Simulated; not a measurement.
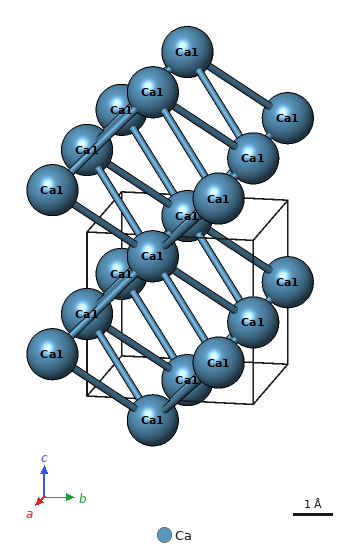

This is a symmetric starting cell of Ca. The picture is a ball-and-stick view of the conventional cell (2 times the calculation's cell), repeated 2 × 1 × 2 with one cell outlined, seen slightly off an axis. Lengths and directions refer to the drawn axes.

Theory: DFT PBEsol, scalar-relativistic, plane waves, PAW. (plane-wave cutoff 420 eV; k-point mesh 14 × 14 × 14; occupations gaussian; smearing width 0.1 eV; no spin polarisation)

Change: The cell is strained by −1.0 % along c and +8.0 % across it (volume +15.3 %), the atoms keeping their fractional coordinates. No relaxation follows. The starting cell wasn't computed here and needn't be at equilibrium, so the pressure needn't be due to the change alone.

### What is the effect?

The pressure is −2.5 GPa (not all of it need come from the change, since the unchanged cell can be under pressure at this level too). The principal stresses (compression positive) are −2.4 GPa along c and −2.6 GPa across it. All forces vanish by symmetry. Among the bonded contacts that change: Ca–Ca 3.814 → 4.007 Å. The space group stays I4/mmm (No. 139).

The changed structure in the same view:

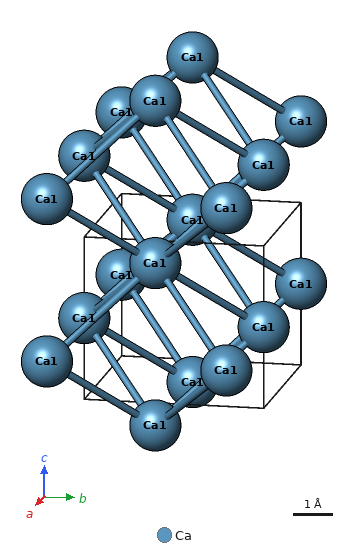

Time and hardware: the PBEsol single point behind this took 5.8 s of wall time on one thread (processor not recorded). Launch command: `dft run input.yaml --threads 1 --pin off --max-ram 1331MiB --backend cpu --events-out ev --progress --plain --runs-dir out`. The program was a development build.
